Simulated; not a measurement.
Take the following structure.

```xyz
8
Lattice="4.3911 0.0000 0.0000 0.0000 4.3911 0.0000 0.0000 0.0000 4.3911" Properties=species:S:1:pos:R:3 pbc="T T T"
Nb    2.1955    0.0000    0.0000
N     0.0000    0.0000    0.0000
Nb    2.1955    2.1955    2.1955
N     0.0000    2.1955    2.1955
Nb    0.0000    0.0000    2.1955
N     2.1955    0.0000    2.1955
Nb    0.0000    2.1955    0.0000
N     2.1955    2.1955    0.0000
```

What does this file describe?

The stoichiometry is NbN. Its lattice is face-centred cubic, its space group Fm-3m (No. 225). Type of structure: rock salt (NaCl type). There are 8 atoms in the cell: 4 Nb, 4 N. The polyhedra are NbN6 octahedra; they share corners and edges. Nb sits among six N in an octahedral arrangement at 2.20 Å. The neighbours of N are six Nb in an octahedral arrangement at 2.20 Å. Not all metal-metal contacts are counted. The bonds build a three-dimensional framework.

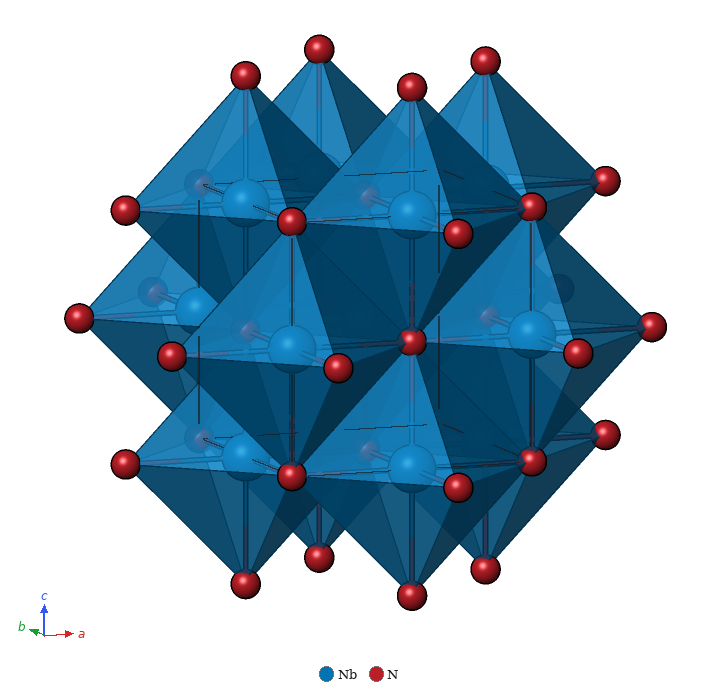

Shown here is a polyhedral view of the crystal, taken slightly off an axis. One conventional unit cell is framed, with atoms on its boundary repeated. Some atoms of the next cells are drawn as well. Colours: niobium blue, nitrogen red.

Starting structure: a structure as deposited in the Crystallography Open Database. It was relaxed with the program, DFT PBE, scalar-relativistic, plane waves, PAW under a constraint or pressure on the cell, so some stress remains.

At this level of theory the cell isn't at rest (compressed, at 7 GPa), so its distances can differ from those at equilibrium, the more so the softer the solid.

The PBE cell relaxation behind this (2 atoms in its input) took 9.2 s on one thread of AMD EPYC 9R45 (Zen 5), with a peak memory of 0.41 GiB. The command was `dft run input.yaml --threads 1 --pin off --max-ram 3072MiB --backend cpu --events-out ev --progress --plain --runs-dir out`. The host was shared with other jobs. The program was a development build.
